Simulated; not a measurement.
**What a change does: single-point calculation on Ti**

System: Ti (P6/mmm, 3 atoms in the cell).
Method of run A: DFT PBEsol, scalar-relativistic, plane waves, PAW, no spin polarisation.

The structure derives from an entry of the Crystallography Open Database. Text and figures count atoms from 1; the logs count them from 0 in places.

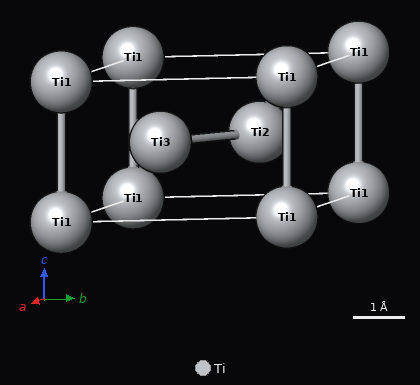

**Figure 1.** The input geometry (ball-and-stick view of the cell of the calculation, seen slightly off an axis; atoms are numbered from 1 in the order of the input).

### Input file, run A
```yaml
crystal:
  lattice:
    - [4.6, 0.0, 0.0]
    - [-2.3, 3.9837168574, 0.0]
    - [0.0, 0.0, 2.82]
  atoms:
    - { symbol: Ti, position: [0.0, 0.0, 0.0] }
    - { symbol: Ti, position: [0.3333333333, 0.6666666667, 0.5] }
    - { symbol: Ti, position: [0.6666666667, 0.3333333333, 0.5] }
basis:
  ecutwfc: 420
kpoints:
  mp_grid: { grid: [12, 12, 14] }
hamiltonian:
  xc: pbesol
scf:
  occupations: { method: gaussian, width: 0.1 }
output:
  forces: true
  stress: true
  eigenvalues: true
  populations: true
```

Launched with:
```bash
dft run input.yaml --threads 1 --pin off --max-ram 2560MiB --backend cpu --events-out ev --progress --plain --runs-dir out
```

Hardware: 1 thread of AMD EPYC (Zen 5), 128 GiB of memory available, shared host.

### Output, shortened to warnings, some set-up lines, iterations and results (run A)
```
Basis set: ecut = 420 eV, 987 PW (Γ), exchange–correlation on 64×64×40 points (8 copies of the dense FFT grid, shifted against one another)
Symmetry: 24 space group operations
k-points: 152 of 2016
Initial density: superposition of atomic densities (neutral atoms: chi_scale 0, normalization atom), corrected by the library's trained network
[...]
SCF iter   1: F=—  HF=-7421.724175 eV  |F-HF|=—  |Δ(HF+E_count)|=         —  Δρ=1.36e-2  dr2=1.19e-1  ethr=1.77e-3  ⟨swp⟩=4.0  Hψ=11320  notcnv=0
SCF iter   2: F=—  HF=-7421.707120 eV  |F-HF|=—  |Δ(HF+E_count)|=   1.71e-2  Δρ=7.84e-3  dr2=5.01e-2  ethr=3.30e-4  ⟨swp⟩=2.0  Hψ=5098  notcnv=0
SCF iter   3: F=—  HF=-7421.700518 eV  |F-HF|=—  |Δ(HF+E_count)|=   6.60e-3  Δρ=8.56e-4  dr2=6.75e-4  ethr=1.39e-4  ⟨swp⟩=2.0  Hψ=4516  notcnv=0
SCF iter   4: F=—  HF=-7421.700512 eV  |F-HF|=—  |Δ(HF+E_count)|=   6.26e-6  Δρ=2.89e-4  dr2=6.99e-5  ethr=1.88e-6  ⟨swp⟩=2.0  Hψ=4449  notcnv=0
SCF iter   5: F=—  HF=-7421.700450 eV  |F-HF|=—  |Δ(HF+E_count)|=   6.22e-5  Δρ=9.75e-5  dr2=4.18e-6  ethr=1.94e-7  ⟨swp⟩=1.8  Hψ=3739  notcnv=0
SCF iter   6: F=—  HF=-7421.700449 eV  |F-HF|=—  |Δ(HF+E_count)|=   4.55e-7  Δρ=2.29e-5  dr2=4.43e-7  ethr=1.16e-8  ⟨swp⟩=2.6  Hψ=5983  notcnv=0
SCF iter   7: F=-7421.700449 eV  HF=-7421.700449 eV  |F-HF|=2.97e-9  |Δ(HF+E_count)|=  1.88e-10  Δρ=2.57e-6  dr2=4.56e-9  ethr=2.78e-10  ⟨swp⟩=4.1  Hψ=10270  notcnv=0
SCF 1 converged in 7 iterations: F = -7421.700449 eV  dr2 = 4.56e-9
SCF converged after 7 iterations
Free energy (F): -7421.700449 eV
Harris-Foulkes:  -7421.700449 eV  (|F-HF|=2.97e-9)
Internal energy: -7421.687106 eV  (E = F + TS)
E sigma→0 (E₀):  -7421.693777 eV
Entropy (-TS):   -0.013344 eV (-4.448 meV/atom)
Fermi energy:    13.248822 eV
--- Per-component energies (eV) ---
  E_band       = -469.946819
  E_kinetic    = 816.559602
  E_local      = -2434.959475  (includes V_loc(G=0)·N_el)
  E_nonlocal   = 28.248957
  E_hartree    = 998.001202
  E_xc         = -289.916075
  E_vxc        = -364.268642  (∫ρ·V_xc dr)
  E_paw        = -3067.480168  (= ΣΔE_a)
  E_vpaw       = -511.529397  (= ΣTr[D̂ρ^β])
  E_aug_tail   = 0.000347  (compensation charges beyond the density's cutoff)
  E_ewald      = -3472.559648
  E_core_change = 0.418153  (= ΣΔE_core)
  E_smearing   = -0.013344  (= −TS)
  E_closure    = 0.000000  (closes the sum)
  Σ components = -7421.700449   (vs F -7421.700449, Δ=0.00e0)
--- Forces (eV/Å), atoms counted from 1 ---
  atom   1  Ti     0.00000000    -0.00000000     0.00000000
  atom   2  Ti     0.00000000     0.00000000     0.00000000
  atom   3  Ti     0.00000000    -0.00000000     0.00000000
  max |Σ_I F_I| component: 5.55e-17 eV/Å
--- Stress (GPa, compression-positive) ---
       -5.503996      -0.000000       0.000000
       -0.000000      -5.503996       0.000000
        0.000000       0.000000      -3.735291
  P = ⅓ Tr σ = -4.9144 GPa (-49.144 kbar)
--- Löwdin populations: 3 sites ---
  site symbol       q [e]
     0     Ti     11.7418
     1     Ti     11.9199
     2     Ti     11.9199
  spilling = 0.011621 (of n_electrons = 36.000000)
```

The input of run B differs as follows (lines with − go, lines with + come):
```diff
-  mp_grid: { grid: [12, 12, 14] }
+  mp_grid: { grid: [6, 6, 6] }
-  populations: true
```

Predict how the results change.

The free energy of run B is 0.8 meV per atom lower, which measures how much it depends on this numerical setting. The SCF takes 6 iterations against 7. The irreducible k-points go from 152 to 28.

### Output, shortened to warnings, some set-up lines, iterations and results (run B)
```
Basis set: ecut = 420 eV, 987 PW (Γ), exchange–correlation on 64×64×40 points (8 copies of the dense FFT grid, shifted against one another)
Symmetry: 24 space group operations
k-points: 28 of 216
Initial density: superposition of atomic densities (neutral atoms: chi_scale 0, normalization atom), corrected by the library's trained network
[...]
SCF iter   1: F=—  HF=-7421.728665 eV  |F-HF|=—  |Δ(HF+E_count)|=         —  Δρ=1.37e-2  dr2=1.19e-1  ethr=1.77e-3  ⟨swp⟩=4.0  Hψ=2131  notcnv=0
SCF iter   2: F=—  HF=-7421.703380 eV  |F-HF|=—  |Δ(HF+E_count)|=   2.53e-2  Δρ=2.92e-3  dr2=5.89e-3  ethr=3.31e-4  ⟨swp⟩=2.0  Hψ=1094  notcnv=0
SCF iter   3: F=—  HF=-7421.702877 eV  |F-HF|=—  |Δ(HF+E_count)|=   5.03e-4  Δρ=7.62e-4  dr2=2.68e-4  ethr=1.64e-5  ⟨swp⟩=2.0  Hψ=712  notcnv=0
SCF iter   4: F=—  HF=-7421.702887 eV  |F-HF|=—  |Δ(HF+E_count)|=   9.28e-6  Δρ=2.02e-4  dr2=7.96e-6  ethr=7.43e-7  ⟨swp⟩=2.0  Hψ=691  notcnv=0
SCF iter   5: F=—  HF=-7421.702831 eV  |F-HF|=—  |Δ(HF+E_count)|=   5.53e-5  Δρ=4.21e-5  dr2=1.74e-6  ethr=2.21e-8  ⟨swp⟩=2.3  Hψ=907  notcnv=0
SCF iter   6: F=-7421.702831 eV  HF=-7421.702831 eV  |F-HF|=1.76e-10  |Δ(HF+E_count)|=   9.74e-8  Δρ=7.40e-6  dr2=1.24e-8  ethr=2.78e-10  ⟨swp⟩=3.1  Hψ=2058  notcnv=0
SCF 1 converged in 6 iterations: F = -7421.702831 eV  dr2 = 1.24e-8
SCF converged after 6 iterations
Free energy (F): -7421.702831 eV
Harris-Foulkes:  -7421.702831 eV  (|F-HF|=1.76e-10)
Internal energy: -7421.689512 eV  (E = F + TS)
E sigma→0 (E₀):  -7421.696172 eV
Entropy (-TS):   -0.013319 eV (-4.440 meV/atom)
Fermi energy:    13.222613 eV
--- Per-component energies (eV) ---
  E_band       = -470.355366
  E_kinetic    = 816.409571
  E_local      = -2434.303115  (includes V_loc(G=0)·N_el)
  E_nonlocal   = 28.122409
  E_hartree    = 997.534675
  E_xc         = -289.911008
  E_vxc        = -364.260576  (∫ρ·V_xc dr)
  E_paw        = -3067.400896  (= ΣΔE_a)
  E_vpaw       = -511.391265  (= ΣTr[D̂ρ^β])
  E_aug_tail   = 0.000347  (compensation charges beyond the density's cutoff)
  E_ewald      = -3472.559648
  E_core_change = 0.418153  (= ΣΔE_core)
  E_smearing   = -0.013319  (= −TS)
  E_closure    = -0.000000  (closes the sum)
  Σ components = -7421.702831   (vs F -7421.702831, Δ=0.00e0)
--- Forces (eV/Å), atoms counted from 1 ---
  atom   1  Ti    -0.00000000    -0.00000000     0.00000000
  atom   2  Ti    -0.00000000     0.00000000     0.00000000
  atom   3  Ti     0.00000000    -0.00000000     0.00000000
  max |Σ_I F_I| component: 2.11e-30 eV/Å
--- Stress (GPa, compression-positive) ---
       -5.355730      -0.000000       0.000000
       -0.000000      -5.355730       0.000000
        0.000000       0.000000      -3.678069
  P = ⅓ Tr σ = -4.7965 GPa (-47.965 kbar)
```

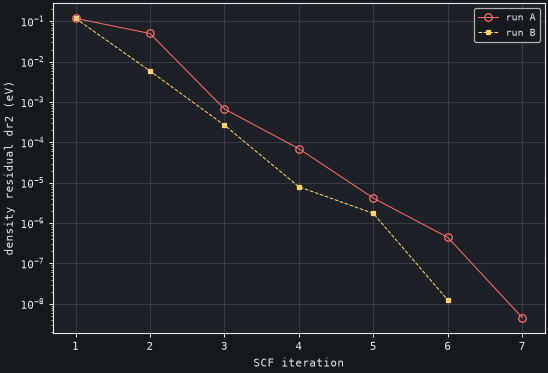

**Figure 2.** Convergence of the two runs: density residual dr2 against the SCF iteration. Run A takes 7 iterations in all, and run B takes 6.

### The two runs side by side

```csv
quantity,run A,run B
outcome,converged,converged
free energy per atom (eV),−2473.9001,−2473.9009
"energy per atom, smearing taken to zero (eV)",−2473.8979,−2473.8987
gap on the mesh (eV),0.00,0.00
pressure (GPa),−4.91,−4.80
largest force (eV/Å),0.000,0.000
SCF iterations,7,6
irreducible k-points,152,28
plane waves at Γ,987,987
wall time (shared host),3.4 s,0.67 s
```
